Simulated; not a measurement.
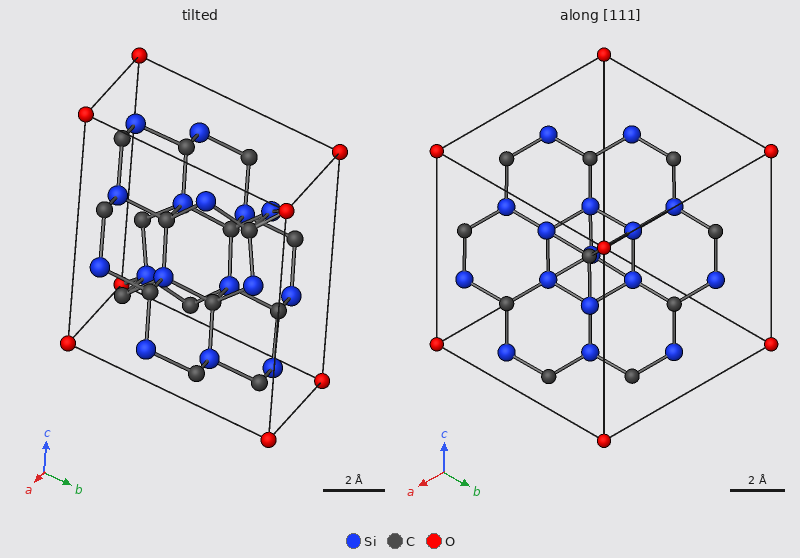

An orthographic ball-and-stick view of the structure, slightly off an axis and along [111]. The edges of the simulation cell are marked. Cell: a = 7.586 Å, b = 7.586 Å, c = 7.586 Å, α = 109.47°, β = 109.47°, γ = 109.47°.

The compound is Si₁₆C₁₆O. Its symmetry is the lowest possible, P1. It has 33 atoms to the cell (16 Si, 16 C, 1 O).

The structure was taken from a structure listed in the Materials Project, repeated into a supercell with a point defect put in. The atoms were relaxed in a fixed cell with DFT PBE, scalar-relativistic, plane waves, PAW.

Timing: the PBE relaxation behind this (33 atoms in its input) needed 57 s of wall time on 4 threads of AMD EPYC 7B13 (Zen 3), with a peak memory of 1.1 GiB. The host was shared, and the program was a development build.
